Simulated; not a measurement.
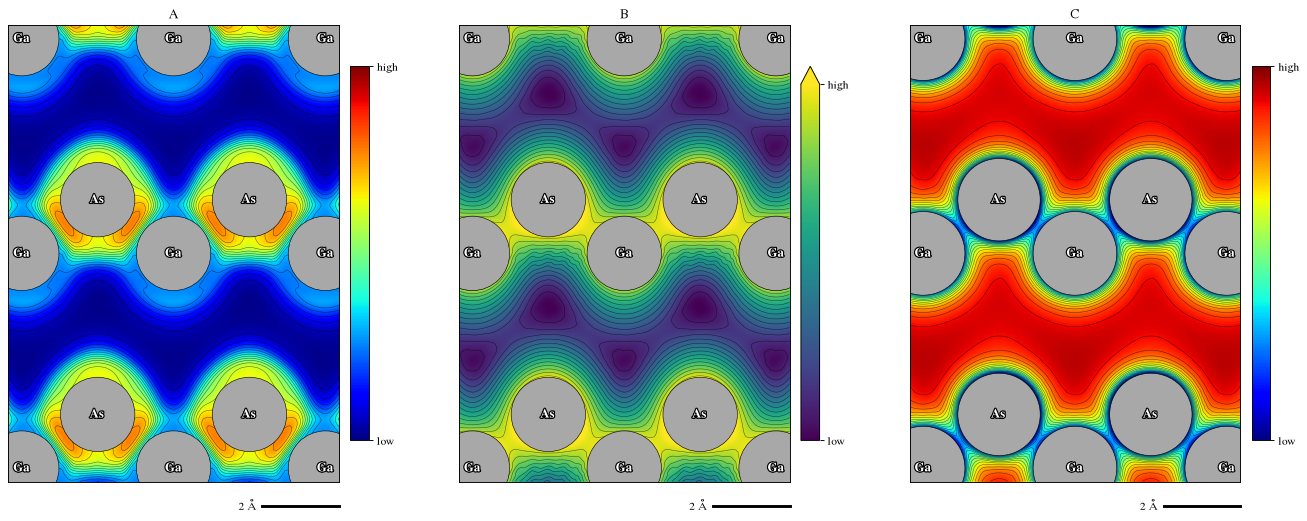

GaAs: 3 fields on the (101̄) plane of the calculation cell, with unlabelled colour scales. Grey discs cover the atomic cores.

Space group F-43m; a cell that goes back to a database of computed crystals (as listed there, or changed since), not necessarily the ambient phase.

Level of theory: DFT LDA, scalar-relativistic, plane waves, PAW.

Question: Which field does each panel show? The fields are: electron localisation function, electrostatic potential energy of an electron and valence pseudo-density.

Answer: Panel A: electron localisation function. Panel B: valence pseudo-density. Panel C: electrostatic potential energy of an electron (low next to the atoms, rising into the space between them). From the grid: Ga–As (2.43 Å): ρ is about 0.51 e/Å³ halfway; the ELF peaks at about 0.80 between the atoms (a covalent bond).

Time and hardware: the LDA single point behind this (16 atoms in its input) took 11 s on 4 threads of Intel Xeon at 2.7 GHz, with a peak memory of 1.1 GiB. The host was shared with other jobs. The program was a development build.
